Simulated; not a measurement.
# Single-point calculation, with input and output: H

- system: H (Cm, 4 atoms in the cell)
- method: DFT r2SCAN, scalar-relativistic, plane waves, PAW, no spin polarisation

The structure derives from a Materials Project entry. It belongs to a series of runs on one base structure; here: atom 1 (H) moved by (-0.100, -0.200) A along y and z. Figures and captions count atoms from 1; the log counts them from 0 in places.

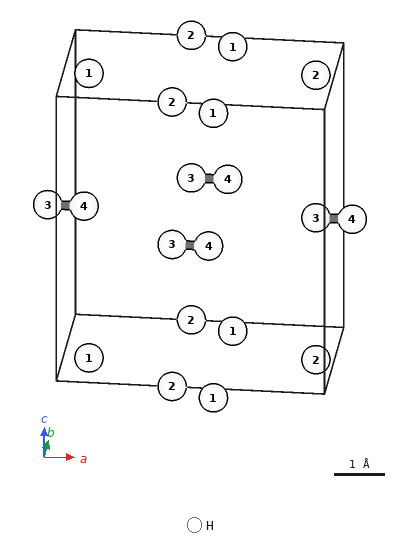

**Figure 1.** The structure as given in the input (ball-and-stick view of the cell 2 times as large as that of the calculation, set on its symmetry axes, seen at an oblique angle; atoms are numbered from 1 in the order of the input).

**Input file**
```yaml
crystal:
  lattice:
    - [1.64853186, -2.73168823, 0.0]
    - [1.64853186, 2.73168823, 0.0]
    - [0.0, 0.0, 6.31376862]
  atoms:
    - { symbol: H, position: [0.5861121993, 0.4138878007, 0.9678381478] }
    - { symbol: H, position: [0.4321915, 0.5678085, 0.00048505] }
    - { symbol: H, position: [0.4321915, 0.5678085, 0.49951495] }
    - { symbol: H, position: [0.5678085, 0.4321915, 0.50048505] }
basis:
  ecutwfc: 500
kpoints:
  mp_grid: { grid: [10, 10, 6] }
hamiltonian:
  xc: r2scan
scf:
  occupations: { method: gaussian, width: 0.05 }
output:
  forces: true
  stress: true
  eigenvalues: true
  write_density: true
  write_potential: true
  elf: true
  volumetric_format: npy
```

Launch command:
```bash
dft run input.yaml --threads 1 --pin off --max-ram 1536MiB --backend cpu --events-out ev --progress --plain --runs-dir out
```

**The program's output**
```
Engine: dft, x86_64-unknown-linux-gnu
Pseudopotentials: kind: paw
Pseudopotential: H, paw, valence charge 1, recommended cutoff 500 eV (meta_gga), H.paw
Functional definition: r2SCAN
  parameter k0 = 0.174
  parameter k1 = 0.065
  parameter a1 = 4.9479
  exchange = r2scan_x(k0 = k0, k1 = k1, a1 = a1)
  correlation = r2scan_c
Crystal: 4 atoms, lattice volume = 56.865 Å³
Basis set: ecut = 500 eV, 1425 PW (Γ), exchange–correlation on 96×96×192 points (64 copies of the dense FFT grid, shifted against one another)
Bands: 6, of which v1, the nominal top of the filled ones, is band 2 counted from 1 (1 counted from 0)
Symmetry: 2 space group operations
Space group: Cm (ITA 8), of the structure as read, at distance tolerance 3.8e-5 Å
k-points: 172 of 600 (time reversal used)
Non-local potential: H, projectors of the file, l = 0: 2, l = 1: 1
PAW form: soft (Blöchl's): semilocal exchange-correlation on the pseudo side does not see the compensation charge
PAW one-centre angular grid: H, 302 points (default); XC on 160 Gauss nodes
Initial density: superposition of atomic densities (neutral atoms: chi_scale 0, normalization atom), corrected by the library's trained network
Initial wavefunctions: pseudopotential atomic-orbital guess
Functional: x = r2scan, c = r2scan; τ floored in thin density (d = 2e-4 eV/Å³)
SCF iter   1: F=—  HF=-63.623392 eV  |F-HF|=—  |Δ(HF+E_count)|=         —  Δρ=1.53e-3  dr2=7.55e-4  dr2_τ=1.89e-2  ethr=1.77e-3  ⟨swp⟩=3.6  Hψ=8313  notcnv=0
preconditioner: auto → none  [insulator: Δε(μ)=7.800 eV  Ē_g=13.044 eV  σ=0.050 eV  W_gap=1.00  n_scr=2 (ndim 8)  ℏωp=9.8 eV  f_vac=0.127  D(μ)=0.00/eV (n_scr^D=0)  ε∞_Penn≈1.6]
SCF iter   2: F=—  HF=-63.528655 eV  |F-HF|=—  |Δ(HF+E_count)|=   9.47e-2  Δρ=7.60e-4  dr2=1.75e-4  dr2_τ=1.53e-5  ethr=1.89e-5  ⟨swp⟩=2.7  Hψ=3618  notcnv=0
SCF iter   3: F=—  HF=-63.528728 eV  |F-HF|=—  |Δ(HF+E_count)|=   7.24e-5  Δρ=6.03e-5  dr2=1.64e-6  dr2_τ=2.36e-7  ethr=4.37e-6  ⟨swp⟩=2.1  Hψ=2063  notcnv=0
SCF iter   4: F=—  HF=-63.528739 eV  |F-HF|=—  |Δ(HF+E_count)|=   1.10e-5  Δρ=9.19e-6  dr2=3.44e-8  dr2_τ=4.05e-9  ethr=4.10e-8  ⟨swp⟩=2.0  Hψ=1890  notcnv=0
iter 5 did not close the SCF: its close was put off for the readings that it lacked (scf_convergence_deferred on its scf_iter line)
SCF iter   5: F=-63.528739 eV  HF=-63.528739 eV  |F-HF|=1.01e-8  |Δ(HF+E_count)|=   1.07e-7  Δρ=2.09e-6  dr2=2.21e-9  dr2_τ=2.09e-10  ethr=8.61e-10  ⟨swp⟩=2.0  Hψ=1376  notcnv=0
SCF iter   6: F=-63.528739 eV  HF=-63.528739 eV  |F-HF|=1.71e-9  |Δ(HF+E_count)|=   9.68e-9  Δρ=6.65e-7  dr2=1.81e-10  dr2_τ=3.60e-11  ethr=5.52e-11  ⟨swp⟩=4.1  Hψ=4015  notcnv=0
SCF 1 converged in 6 iterations: F = -63.528739 eV  dr2 = 1.81e-10
  greatest PAW one-centre occupation: 0.375 electrons in one spin orbital (limit 2), on the H atom at site 2 (counted from 0), in its partial waves of l = 0
SCF converged after 6 iterations
Free energy (F): -63.528739 eV
Harris-Foulkes:  -63.528739 eV  (|F-HF|=1.71e-9)
Internal energy: -63.528739 eV  (E = F + TS)
E sigma→0 (E₀):  -63.528739 eV
Fermi energy:    -4.290154 eV
--- Per-component energies (eV) ---
  E_band       = -37.108735
  E_kinetic    = 51.936298
  E_local      = -90.871127  (includes V_loc(G=0)·N_el)
  E_nonlocal   = 6.402451
  E_hartree    = 22.241687
  E_xc         = -34.808942
  E_vxc        = -48.966475  (∫ρ·V_xc dr)
  E_paw        = -2.155587  (= ΣΔE_a)
  E_vpaw       = -2.816628  (= ΣTr[D̂ρ^β])
  E_aug_tail   = -0.001771  (compensation charges beyond the density's cutoff)
  E_vtau       = 2.725102  (kinetic-family band-sum trace: ∫τ·v_τ [+ j·A + Jᵃ·Aᵃ] dr)
  E_ewald      = -16.271747
  E_smearing   = -0.000000  (= −TS)
  E_closure    = -0.000000  (closes the sum)
  Σ components = -63.528739   (vs F -63.528739, Δ=0.00e0)
--- Forces (eV/Å), atoms counted from 1 ---
  atom   1  H      0.00000000     3.02226607     0.73579829
  atom   2  H      0.00000000    -3.02351082    -0.72238607
  atom   3  H      0.00000000     0.00629275    -0.00434782
  atom   4  H      0.00000000    -0.00504629    -0.00906298
  max |Σ_I F_I| component: 1.71e-6 eV/Å
--- Stress (GPa, compression-positive) ---
        0.230097       0.000000       0.000000
        0.000000      -6.937718      -1.750502
        0.000000      -1.750502      -0.147755
  P = ⅓ Tr σ = -2.2851 GPa (-22.851 kbar)
--- Band table (eV; the first three rows and the last of 172) ---
  k-point 0: bands = ["-10.5968", "-9.7289", "1.0935", "4.7602", "7.4554", "9.1747"]
  k-point 1: bands = ["-10.5609", "-9.7781", "1.3003", "4.4752", "7.4879", "9.1477"]
  k-point 2: bands = ["-10.4719", "-9.8931", "1.8754", "3.7401", "7.5537", "9.1020"]
  k-point 171: bands = ["-9.0907", "-8.3710", "0.0786", "0.9593", "6.9107", "7.1208"]
```

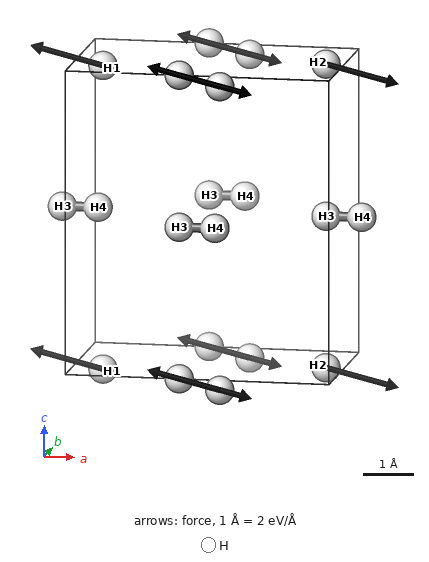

**Figure 2.** Forces on the atoms as black arrows (ball-and-stick view of the cell 2 times as large as that of the calculation, set on its symmetry axes, seen slightly off an axis; atoms are numbered from 1 in the order of the input); the smallest are left out. The largest act on H1, H2 (3.11 eV/Å). The geometry is not a stationary point of this energy.

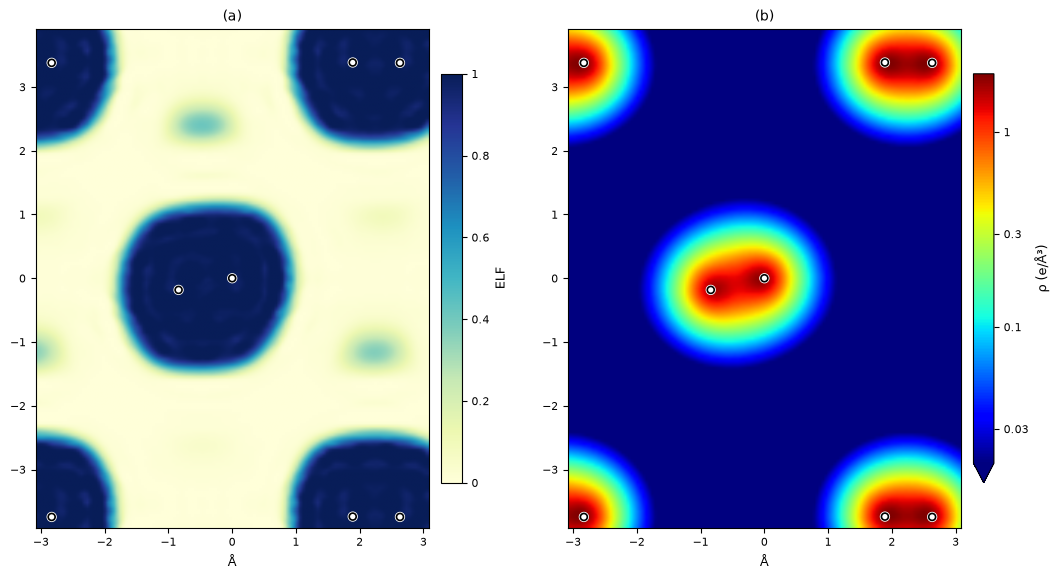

**Figure 3.** (a) electron localisation function; (b) valence electron density on the (011) plane of the conventional cell. Circles mark the nuclei in the plane (H). The section cuts through H sites. Away from the nuclei the density in this plane falls to 0.002 e/Å³ at its lowest. The plotted fields are those of the smooth pseudo-waves, so they aren't physical inside the PAW spheres.

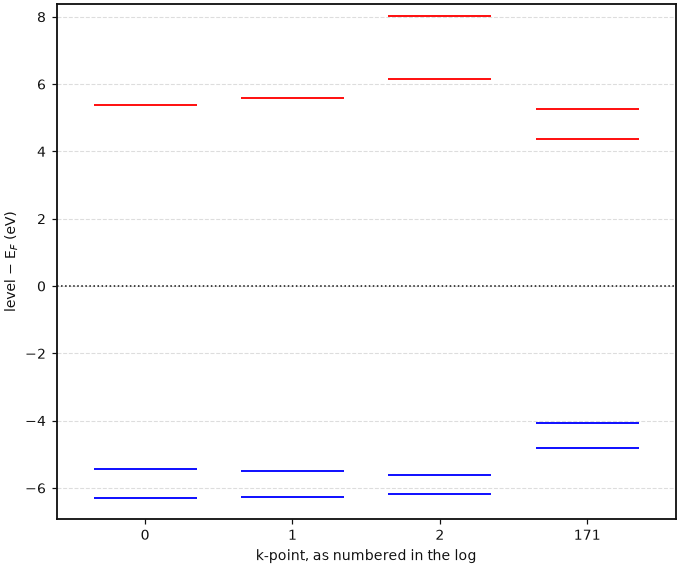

**Figure 4.** Kohn–Sham levels near the Fermi level (dotted) at the few k-points that the log prints; levels within 0.02 eV of each other stand side by side. Among these points the highest filled and lowest empty levels are 8.45 eV apart; the gap on the full mesh, 7.97 eV, has an edge at a point that isn't printed.

**Key numbers**

| quantity | value |
| --- | --- |
| outcome | converged |
| space group (tolerance 0.01 Å) | Cm (8) |
| electrons treated | 4 |
| free energy | −63.5287 eV |
| Fermi energy | −4.290 eV |
| gap on the k-point mesh | 7.97 eV |
| pressure | −2.29 GPa |
| largest force (length of the vector) | 3.111 eV/Å |
| hardware | 1 thread of Intel Xeon (Granite Rapids), 64 GiB of memory available, shared host |
| wall time | 7 s |
| peak memory | 0.46 GiB |
